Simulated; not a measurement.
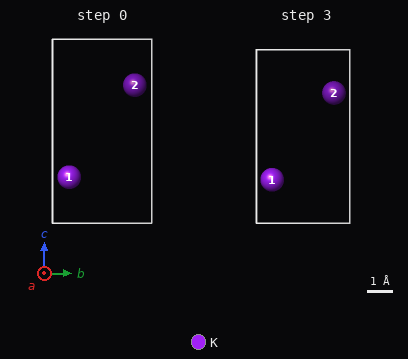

The structure of a crystal of K (set up in Cmcm) before (left) and after (right) a relaxation, at one scale.

Style: ball-and-stick. Shown: the cell of the calculation, along the a axis.

Case: relaxed at 1 GPa.

The calculation used DFT PBEsol, scalar-relativistic, plane waves, PAW.

Input file:
```yaml
crystal:
  lattice:
    - [2.3414408249, -4.0111613851, 0.0]
    - [2.3414408249, 4.0111613851, 0.0]
    - [0.0, 0.0, 7.5034453737]
  atoms:
    - { symbol: K, position: [0.8308971042, 0.1691028958, 0.25] }
    - { symbol: K, position: [0.1691028958, 0.8308971042, 0.75] }
basis:
  ecutwfc: 420
kpoints:
  mp_grid: { grid: [10, 10, 6] }
hamiltonian:
  xc: pbesol
scf:
  occupations: { method: gaussian, width: 0.1 }
output:
  forces: true
  stress: true
  eigenvalues: true
relax:
  adjacent_minimum: "off"
  f_tol: 0.008
  max_steps: 50
  cell: { stress_tol: 0.08, p_target: 1.0 }
```

Question: Describe what moved and what it gained.

Answer: The atoms keep their places relative to the cell (all moves are under 0.005 Å). The drawn cell changes as follows: a = b 4.645 → 4.375 Å (−5.8 %), c 7.503 → 7.079 Å (−5.7 %), γ 119.5° → 119.6°; the volume changes by −16.4 %. Near-neighbour distances that change, for instance: K1–K1 4.683 → 4.404 Å, K1–K1 (another image) 4.645 → 4.375 Å, K1–K2 4.609 → 4.343 Å, K1–K2 (another image) 4.630 → 4.368 Å. The space group, which depends on the tolerance, stays Cmcm (No. 63). Over 2 accepted moves (3 points after the start) the energy rises by 32.5 meV per atom. With the target pressure of 1 GPa, the enthalpy E + pV changes by −39.6 meV per atom. The pressure goes from 0.04 to 0.99 GPa. The SCF was repeated once at an unchanged geometry on a basis and grid sized afresh for the cell, which shifted the energy by less than 0.05 meV per atom at most.

The run behind this (2 atoms in its input) needed 47 s (wall time) on one thread (processor not recorded). The program was a development build.
